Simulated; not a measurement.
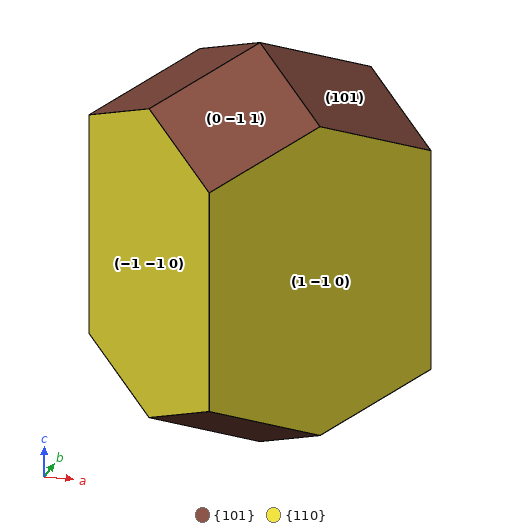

WO₂, space group P4_2/mnm (No. 136), a = 4.997 Å, b = 4.997 Å, c = 2.700 Å, α = 90.00°, β = 90.00°, γ = 90.00°. Crystal habit computed by the BFDH rule (growth rate of a face proportional to 1/d, systematic absences taken into account). This is a geometric estimate, not an energy calculation. Origin: coordinates from a relaxation with DFT PBE, scalar-relativistic, plane waves, PAW. Forms under 0.4 % of the area are left out.

Question: Which form makes up most of the surface, and how much?

Answer: {110}, with 4 faces and about 66 % of the area; its spacing is d = 3.533 Å.

Question: How many faces does the whole crystal have, by form?

Answer: 12 faces: 4 of {110} and 8 of {101}.

Question: List the forms with their spacings and shares.

Answer:
| form | faces | d (Å) | share of area (%) |
| --- | --- | --- | --- |
| {110} | 4 | 3.533 | 66.3 |
| {101} | 8 | 2.375 | 33.7 |

Cost: a run of the PBE cell relaxation behind this (6 atoms in its input) needed 89 s (wall time) on one thread of Arm Neoverse V1. The host was shared, so the time is rough. The program was a development build.
